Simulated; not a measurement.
BaTiO₃: single-point calculation (part 2 of 2)

BaTiO₃ (slab, 15 atoms in the cell); DFT PBEsol, scalar-relativistic, plane waves, PAW, spin-polarised; cutoff 420 eV, 7×7×1 k-mesh, Gaussian smearing of 0.05 eV, collinear spins. The structure derives from an entry of the Crystallography Open Database. It belongs to a series of runs on one base structure; here: spin: collinear.

Geometry of the input (Å; fractional positions):
```
3.9699  0.0000  0.0000
0.0000  3.9699  0.0000
0.0000  0.0000  24.9247
Ba 0.5000  0.5000  0.3009
O  0.0000  0.0000  0.3009
Ti 0.0000  0.0000  0.3805
O  0.5000  0.0000  0.3805
O  0.0000  0.5000  0.3805
Ba 0.5000  0.5000  0.4602
O  0.0000  0.0000  0.4602
Ti 0.0000  0.0000  0.5398
O  0.5000  0.0000  0.5398
O  0.0000  0.5000  0.5398
Ba 0.5000  0.5000  0.6195
O  0.0000  0.0000  0.6195
Ti 0.0000  0.0000  0.6991
O  0.5000  0.0000  0.6991
O  0.0000  0.5000  0.6991
```

```
WARN: the starting moments were not kept: the SCF closed with an absolute magnetisation of 4.8e-6 μB, where they sum to 5 μB in size (5 sites). That is at most 0.1 of that sum. Measured as dr2_m measures the in/out step, that magnetisation stands 4.4e-12 eV from none, at or under the dr2_threshold of 1.0e-7 eV: it is no larger than a step whose dr2_m would equal this threshold. The system may hold no moment; this SCF shows only that its start led to no more than that. To try another start: raise the starting moments (crystal.atoms[].spin, magnetization.per_species, magnetization.initial_magnetization, or on a non-collinear deck that types none of these the spinor_matrix: blocks that start its atoms; where the total moment is fixed, keep their sum and leave initial_magnetization as it is; typed ones take the place of any that the run laid by itself, positive ones on a crystal's lanthanoids without a Hubbard term where scf.initial_density.shell_occupations: [] is typed) or, if the notice of its spin-set hold's release reads "site moments contracting" or "site moments show no strong build", lengthen the hold (scf.mixing.spin_hold: { on: { confirm: 4 } }). Each may lead to a state that holds a moment. A second SCF, from the converged charge density, with the starting moments and any scf.initial_density.shell_occupations laid on it anew, would have followed, and was not run: the deck does not ask for one (magnetization.retry_lost_moments is false, the default). To let it run, set magnetization.retry_lost_moments: true and run the deck again, where that key's refused combinations let it; where memory then withholds it, that run's warning says so.
WARN: The output density's exchange-correlation potential varies sharply where the density is thin. Do not read a vacuum level from v_tot or v_xc, or from such a field of the output density. On a cell that repeats whose density bears no net charge and no dipole along the vacuum's axis use v_es (v_loc + v_h of the components); under efield.dipole_correction with no amplitude use v_es + v_field, which holds any external_charges[].barrier, or the levels of the report's work_function block, which leave it out; under a non-zero efield.amplitude the vacuum is tilted and has no level; on a cell that repeats and bears such a dipole with no correction it is tilted too, and efield.dipole_correction with no amplitude gives each side of its ramp a level where efield: is served; in a cell that repeats whose density bears a net charge (total_charge, or a fill off its count) it is curved and has none; of a slab under crystal.periodic whose density bears no net charge use v_es, which has a level on each side, short of where the two are joined; of another it falls or rises all the way out and has none; of a slab beside external_charges read slab_vacuum_level instead, which it has where they leave it neutral. The grid or the basis barely resolves most such structure, and the values can differ between equally converged runs; as a rule a tighter scf.convergence.dr2_threshold does not remove it. Where the density itself ripples (under the LDA too) a higher basis.ecutwfc lessens it. The files hold the spikes' plane waves up to the density's cutoff. Files: v_tot_of_output_density and the like, and their columns of v_z.tsv (output.write_potential); v_xc_of_output_density and the like, and their columns of v_comp_z.tsv (output.write_potential_components). Measured: with its Gaussian average of σ = 0.25 Å subtracted twice, the exchange-correlation potential is over 0.1 eV at 273 of the grid points where the equally averaged density (valence and model cores) is under 1e-3 e/Å³, and 0.493 eV at the most among them, at an averaged density of 4.6e-7 e/Å³. The input density's (outcome.potential() and, of a run that writes arrays, v_tot and v_xc) is over 0.1 eV, so measured, at 287 points of its own thin density, 0.487 eV at the most. See output.write_potential in the manual, Limitations
SCF converged after 17 iterations
an eigenvalue changed by more than its tolerance at an iteration that met the thresholds in force, so the SCF went on 1 time: the last check found none over its tolerance
Magnetization: 0.0000 μB (60.0000 up, 60.0000 down)
Absolute magnetization: 0.0000 μB (∫|ρ↑−ρ↓|, with the PAW one-centre terms)
Spin contamination: 0.0000 ħ² per cell (⟨S²⟩ above its minimum at these occupations)
Per-site moments (μB) at R_I (Å): [(5.0947485278685134e-8, 1.157937647157032), (-7.076403993776321e-7, 0.8187855624174912), (1.1522846769552306e-7, 0.8187855624174912), (2.821369216972182e-8, 0.818785562574375), (2.821369218039864e-8, 0.818785562574375), (-2.93187621941345e-9, 1.157937647157032), (-1.2444590731940723e-8, 0.8187855624174912), (-1.5726150968654315e-8, 0.8187855624174912), (3.924588199503935e-9, 0.818785562574375), (3.924588096579187e-9, 0.818785562574375), (8.221646851954638e-9, 1.157937647157032), (8.766192912547047e-9, 0.8187855624174912), (6.299812806823982e-7, 0.8187855624174912), (-7.648638076646376e-7, 0.818785562574375), (-7.648638076831922e-7, 0.818785562574375)]
Free energy (F): -30080.008861 eV
Harris-Foulkes:  -30080.008861 eV  (|F-HF|=1.46e-11)
Internal energy: -30080.008861 eV  (E = F + TS)
E sigma→0 (E₀):  -30080.008861 eV
Fermi energy:    4.002468 eV
Dipole field:    D = -0.106521 V/Å  (p = -0.231236 e·Å, saw-weighted, corrected)
Work function:   Φ+ = 4.4683 eV   Φ− = 1.8133 eV
Levels:          The Fermi level and band energies are counted from a zero that moves with the ramp; work functions are not
--- Per-component energies (eV) ---
  E_band       = -1322.740630
  E_kinetic    = 2895.849318
  E_local      = -101577.759856  (includes V_loc(G=0)·N_el)
  E_nonlocal   = 621.222680
  E_hartree    = 49644.055614
  E_xc         = -1455.494350
  E_vxc        = -1624.836487  (∫ρ·V_xc dr)
  E_paw        = -19849.606229  (= ΣΔE_a)
  E_vpaw       = -927.912192  (= ΣTr[D̂ρ^β])
  E_aug_tail   = 0.022306  (compensation charges beyond the density's cutoff)
  E_efield     = 0.012316  (sawtooth field / dipole correction)
  E_vefield    = 2.561879  (∫n·V_field dr)
  E_ewald      = 39640.499297
  E_core_change = 1.190044  (= ΣΔE_core)
  E_smearing   = -0.000000  (= −TS)
  E_closure    = 0.000000  (closes the sum)
  Σ components = -30080.008861   (vs F -30080.008861, Δ=0.00e0)
--- Forces (eV/Å), atoms counted from 1 ---
  atom   1  Ba    -0.00000000     0.00000000     0.68040629
  atom   2  O      0.00000000     0.00000000     0.42248724
  atom   3  Ti    -0.00000000     0.00000000    -1.05507842
  atom   4  O      0.00000000     0.00000000    -0.16914584
  atom   5  O     -0.00000000     0.00000000    -0.16914584
  atom   6  Ba     0.00000000     0.00000000     0.15967596
  atom   7  O     -0.00000000     0.00000000     0.25254727
  atom   8  Ti     0.00000000     0.00000000    -0.13729777
  atom   9  O     -0.00000000     0.00000000    -0.07258965
  atom  10  O     -0.00000000     0.00000000    -0.07258965
  atom  11  Ba    -0.00000000     0.00000000     0.77048718
  atom  12  O     -0.00000000     0.00000000     0.85674538
  atom  13  Ti    -0.00000000     0.00000000    -2.34558217
  atom  14  O     -0.00000000     0.00000000     0.43954336
  atom  15  O     -0.00000000     0.00000000     0.43954336
  max |Σ_I F_I| component: 6.70e-6 eV/Å
--- Stress (GPa, compression-positive) ---
       -2.721088       0.000000      -0.000000
        0.000000      -2.721088       0.000000
       -0.000000       0.000000      -1.814050
  P = ⅓ Tr σ = -2.4187 GPa (-24.187 kbar)
--- Band table (eV; the first three rows and the last of 20) ---
  k-point 0 ↑: bands = ["-53.5223", "-53.5104", "-53.4451", "-30.0315", "-29.9036", "-29.8543", "-29.8543", "-29.8262", "-29.8262", "-29.7771", "-29.7523", "-29.7523", "-23.0030", "-21.8351", "-21.5335", "-14.4502", "-14.2117", "-13.6477", "-13.6009", "-13.4291", "-13.3508", "-13.2153", "-12.7564", "-12.5959", "-8.2328", "-7.9495", "-7.9495", "-7.0148", "-7.0148", "-6.8980", "-6.7339", "-6.7339", "-6.4683", "-1.0444", "-0.1788", "-0.0807", "-0.0807", "0.2593", "0.2593", "0.5992", "0.7603", "0.7863", "0.7863", "0.9649", "0.9649", "1.0925", "1.1791", "1.3776", "1.3776", "1.5684", "1.6015", "1.6015", "2.0861", "2.1509", "2.1509", "2.1764", "2.4526", "2.4526", "2.9301", "2.9301", "4.4992", "4.5792", "4.7282", "4.7282", "4.9717", "5.1308", "5.3965", "5.3965", "6.0561", "6.0561", "6.1806", "6.8040", "6.8053", "6.8539", "6.8741", "7.0514", "7.6795", "7.8624"]
  k-point 1 ↑: bands = ["-53.5222", "-53.5102", "-53.4449", "-30.0310", "-29.9029", "-29.8654", "-29.8538", "-29.8377", "-29.8257", "-29.7764", "-29.7622", "-29.7519", "-22.9869", "-21.8133", "-21.5123", "-14.3733", "-14.1809", "-13.6479", "-13.5850", "-13.4097", "-13.3631", "-13.1897", "-12.7321", "-12.6569", "-8.2465", "-7.9204", "-7.9201", "-6.9954", "-6.9764", "-6.9325", "-6.7009", "-6.6924", "-6.5074", "-1.0940", "-0.3702", "-0.1559", "-0.0753", "-0.0454", "0.0238", "0.2365", "0.4287", "0.6443", "0.6635", "0.7435", "0.8120", "1.1338", "1.1904", "1.2659", "1.3544", "1.4483", "1.5554", "1.7821", "1.8177", "1.9320", "2.0238", "2.1297", "2.2916", "2.3398", "2.6130", "2.6479", "4.7386", "4.9097", "4.9709", "5.0508", "5.3007", "5.3857", "5.4108", "5.5113", "6.0631", "6.0831", "6.2549", "6.9817", "7.1452", "7.2068", "7.2368", "7.4618", "7.9219", "8.1906"]
  k-point 2 ↑: bands = ["-53.5218", "-53.5098", "-53.4445", "-30.0299", "-29.9015", "-29.8904", "-29.8636", "-29.8528", "-29.8246", "-29.7845", "-29.7749", "-29.7510", "-22.9506", "-21.7635", "-21.4637", "-14.2730", "-14.1418", "-13.6454", "-13.5153", "-13.4077", "-13.3375", "-13.0864", "-12.7845", "-12.6431", "-8.2590", "-7.8723", "-7.8523", "-7.0042", "-6.9443", "-6.8867", "-6.6447", "-6.5949", "-6.5794", "-1.2116", "-0.9281", "-0.7481", "-0.6934", "-0.3442", "-0.1534", "-0.0593", "-0.0340", "0.1090", "0.2756", "0.5410", "0.5435", "0.7774", "0.8367", "1.0861", "1.2382", "1.3641", "1.4378", "1.5482", "1.6235", "1.8556", "1.9559", "1.9784", "2.2191", "2.3078", "2.3479", "2.3754", "4.7812", "5.4238", "5.6723", "5.7234", "5.7349", "5.8026", "5.9391", "6.0721", "6.1311", "6.2735", "6.3635", "7.3106", "7.5438", "7.5741", "7.9416", "8.0296", "8.5101", "8.7356"]
  k-point 9 ↓: bands = ["-53.5206", "-53.5085", "-53.4431", "-30.0268", "-29.9069", "-29.9068", "-29.8978", "-29.8806", "-29.8804", "-29.7997", "-29.7996", "-29.7710", "-22.8567", "-21.6420", "-21.3427", "-13.7795", "-13.5425", "-13.4688", "-13.3741", "-13.2823", "-13.2670", "-12.6994", "-12.5651", "-12.5342", "-8.5036", "-8.4771", "-8.3878", "-7.5744", "-7.5042", "-7.4280", "-7.1376", "-7.0574", "-6.7546", "-1.7208", "-1.6193", "-1.2486", "-1.1434", "-1.1201", "-1.0814", "-0.8873", "-0.6815", "-0.4318", "-0.0884", "-0.0015", "0.0160", "0.2116", "0.2461", "0.3448", "0.7269", "0.7400", "1.3871", "1.8816", "1.9928", "2.2488", "2.3408", "2.3738", "2.4719", "2.5558", "2.5914", "3.5022", "6.3327", "6.3880", "6.5611", "6.6075", "6.7050", "6.7418", "6.8458", "6.8510", "6.8597", "7.1971", "7.4931", "7.7418", "8.5485", "8.6427", "9.2062", "9.7689", "9.8911", "10.1816"]
--- Löwdin populations: 15 sites ---
  site symbol       q [e]    m [muB]
     0     Ba      8.2153     0.0000
     1      O      7.0648    -0.0000
     2     Ti     10.8327     0.0000
     3      O      6.8782     0.0000
     4      O      6.8782     0.0000
     5     Ba      8.2299    -0.0000
     6      O      6.8679    -0.0000
     7     Ti     10.8160    -0.0000
     8      O      6.8593     0.0000
     9      O      6.8593     0.0000
    10     Ba      8.2265     0.0000
    11      O      6.8209    -0.0000
    12     Ti     10.6947     0.0000
    13      O      6.7855    -0.0000
    14      O      6.7855    -0.0000
  spilling = 0.009877 (of n_electrons = 120.000000)
```

## File populations.tsv
```
# site	symbol	l	j	q_up	q_dn
# orbitals = lowdin
# n_electrons = 120.000000
# spilling = 0.009877
0	Ba	0_5S	-	0.974121	0.974121
0	Ba	0_6S	-	0.156911	0.156911
0	Ba	1_5P	-	2.976612	2.976612
1	O	0_2S	-	0.928581	0.928581
1	O	1_2P	-	2.603826	2.603827
2	Ti	0_3S	-	0.955312	0.955312
2	Ti	0_4S	-	0.256911	0.256911
2	Ti	1_3P	-	2.993930	2.993930
2	Ti	2_3D	-	1.210180	1.210180
3	O	0_2S	-	0.896706	0.896706
3	O	1_2P	-	2.542389	2.542389
4	O	0_2S	-	0.896706	0.896706
4	O	1_2P	-	2.542389	2.542389
5	Ba	0_5S	-	0.960244	0.960244
5	Ba	0_6S	-	0.182244	0.182244
5	Ba	1_5P	-	2.972445	2.972445
6	O	0_2S	-	0.896847	0.896847
6	O	1_2P	-	2.537116	2.537116
7	Ti	0_3S	-	0.953199	0.953199
7	Ti	0_4S	-	0.254881	0.254881
7	Ti	1_3P	-	2.993576	2.993576
7	Ti	2_3D	-	1.206350	1.206350
8	O	0_2S	-	0.895922	0.895922
8	O	1_2P	-	2.533751	2.533751
9	O	0_2S	-	0.895922	0.895922
9	O	1_2P	-	2.533751	2.533751
10	Ba	0_5S	-	0.962263	0.962263
10	Ba	0_6S	-	0.178531	0.178531
10	Ba	1_5P	-	2.972443	2.972443
11	O	0_2S	-	0.894977	0.894977
11	O	1_2P	-	2.515468	2.515468
12	Ti	0_3S	-	0.969822	0.969822
12	Ti	0_4S	-	0.212304	0.212304
12	Ti	1_3P	-	2.993580	2.993580
12	Ti	2_3D	-	1.171648	1.171647
13	O	0_2S	-	0.901908	0.901909
13	O	1_2P	-	2.490866	2.490867
14	O	0_2S	-	0.901908	0.901909
14	O	1_2P	-	2.490866	2.490867
```

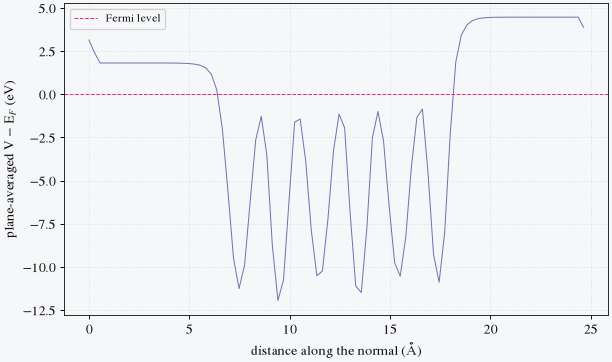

**Figure 1.** Plane average of the electrostatic potential energy of an electron across the cell, from the Fermi level. The vacuum level lies 4.47 eV above the Fermi level on the upper side and 1.81 eV on the lower.

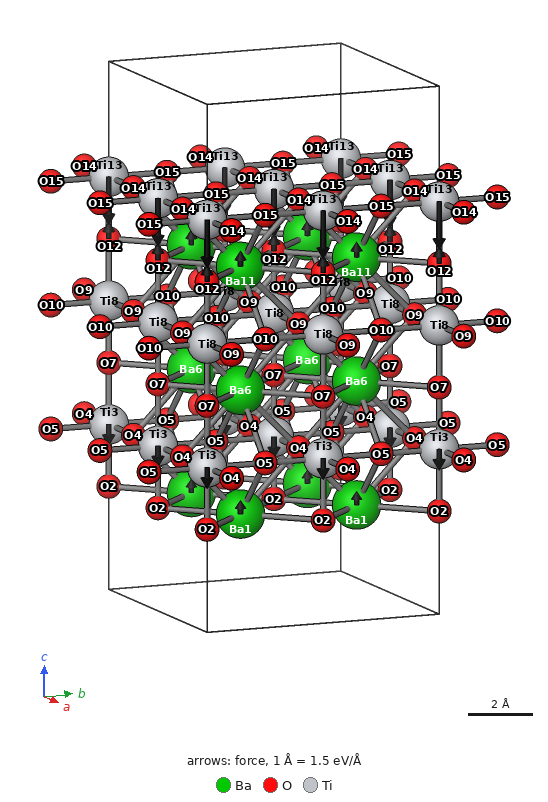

**Figure 2.** Forces on the atoms as black arrows (ball-and-stick view of the 2 × 2 repeat of the cell, with the vacuum cut short, seen slightly off an axis; bonded neighbours outside the cell are drawn too; atoms are numbered from 1 in the order of the input); the smallest are left out. The largest act on Ti13 (2.35 eV/Å); Ti3 (1.06 eV/Å); O12 (0.86 eV/Å); Ba11 (0.77 eV/Å). The geometry is not a stationary point of this energy.

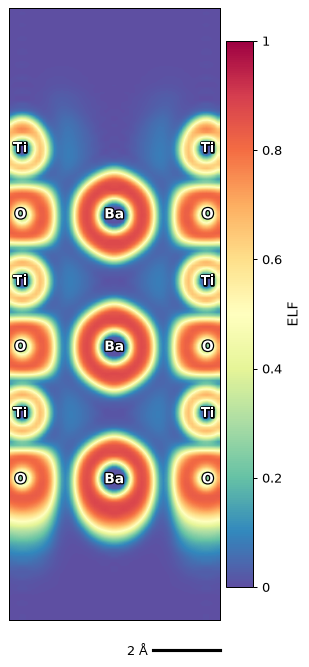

**Figure 3.** ELF on the (110) plane of the calculation cell, a cut from vacuum to vacuum. The section cuts through Ba, O and Ti sites. Ti–O (1.98 Å): the ELF is about 0.25 at the midpoint. Ba–O (2.81 Å): the ELF is about 0.15 at the midpoint, which marks a contact without a shared pair. The strong features right at Ba and Ti lie inside the PAW spheres (semicore, d or f shells) and say nothing about bonding. The fields are those of the smooth PAW valence density.

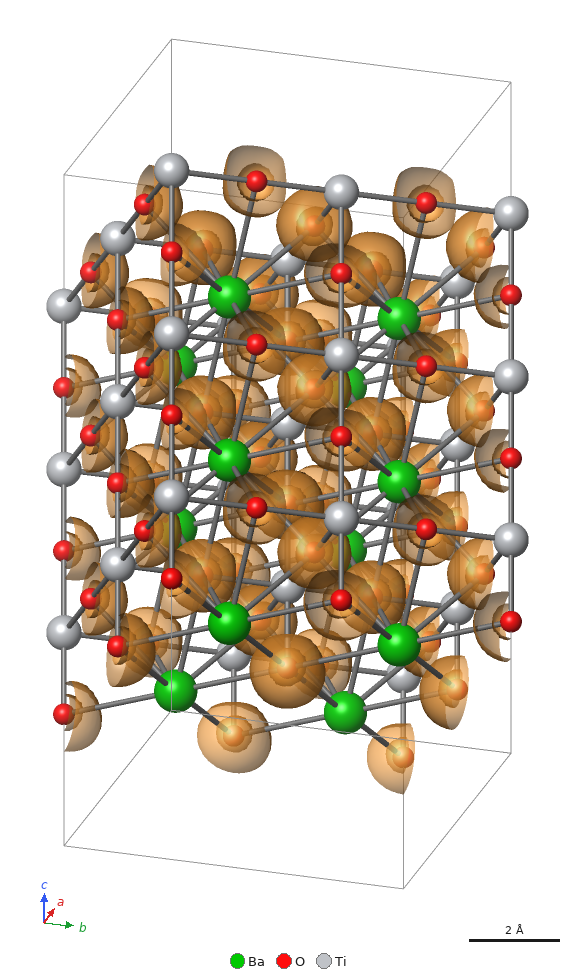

**Figure 4.** Isosurface of the electron localisation function at 0.75 (orange), seen at an oblique angle. Only the valence region is drawn (cores and ρ < 0.01 e/Å³ removed). Sticks mark near contacts. Values along some short contacts: Ti–O (1.98 Å): the ELF is about 0.25 at the midpoint. Ba–O (2.81 Å): the ELF is about 0.10 at the midpoint, as expected for ionic bonding with no shared pair.

## Results in brief

```tsv
quantity	value
outcome	converged
electrons treated	120
free energy	−30080.0089 eV
vacuum level above the Fermi level, top face	4.47 eV
vacuum level above the Fermi level, bottom face	1.81 eV
Fermi energy	4.002 eV
gap on the k-point mesh	1.00 eV
net moment of the cell	0.00 μB
integrated absolute moment	0.00 μB
vacuum level above the Fermi level (upper face)	4.47 eV
largest force (length of the vector)	2.346 eV/Å
hardware	2 threads of Arm Neoverse V1, 24 GiB of memory available, shared host
wall time	2.2 min (CPU time 4.3 min)
peak memory	1 GiB
```

## Remarks

The program warns: starting moments were lost or changed; the exchange-correlation potential is rough where the density is thin.
